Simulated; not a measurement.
Consider this structure.

```
CELL_PARAMETERS angstrom
2.94858 0.00000 0.00000
0.00355 5.15157 0.00000
0.00000 0.00000 15.84700
ATOMIC_POSITIONS crystal
O 0.99711 0.24961 0.22086
Cu 0.49736 0.99961 0.22091
O 0.99761 0.74961 0.22095
Cu 0.99604 0.49942 0.31394
O 0.99448 0.24923 0.40692
Cu 0.49472 0.99923 0.40697
O 0.99497 0.74923 0.40701
Cu 0.99341 0.49904 0.50000
O 0.99184 0.24884 0.59299
Cu 0.49209 0.99884 0.59303
O 0.99233 0.74884 0.59308
Cu 0.99077 0.49865 0.68606
O 0.98920 0.24846 0.77905
Cu 0.48945 0.99846 0.77909
O 0.98970 0.74846 0.77914
```

Q: Describe what this structure looks like.

A: The stoichiometry is Cu$_{7}$O$_{8}$. Content of the cell: 7 Cu, 8 O (Z = 1). Cu bonds to four O in a distorted square planar arrangement at 1.96 Å. The contacts within bonding distance build Cu7O8 layers parallel to (001).

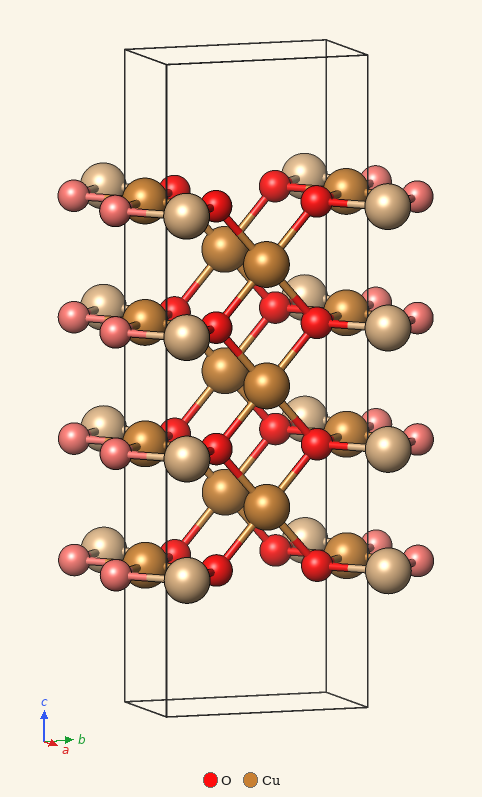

We look at a ball-and-stick model of the crystal slightly off an axis. The wireframe shows the simulation cell. The first bonded neighbours in the surrounding cells are also shown, in fainter colours. Colours: copper orange, oxygen red.

Its origin is a structure based on an entry of the Materials Project, from which, or from its relaxed cell, a slab was cut. Earlier steps of the study, as a rule a relaxation of our own, may have changed the cell and positions, so they can lie some per cent off the listed ones. The program was used for an electronic-structure calculation on it.

At this level of theory the run's own cell isn't at rest (forces up to 1.3 eV/Å), so its distances can differ from those at equilibrium, the more so the softer the solid.

Timing: the PBE single point behind this (15 atoms in its input) took 36 s (wall time) on 2 threads of Intel Xeon 6975P-C (Granite Rapids), with a peak memory of 1.1 GiB. Launch command: `dft run input.yaml --threads 2 --pin off --max-ram 5120MiB --backend cpu --events-out ev --progress --plain --runs-dir out`. The host was shared with other jobs. The program was a development build.
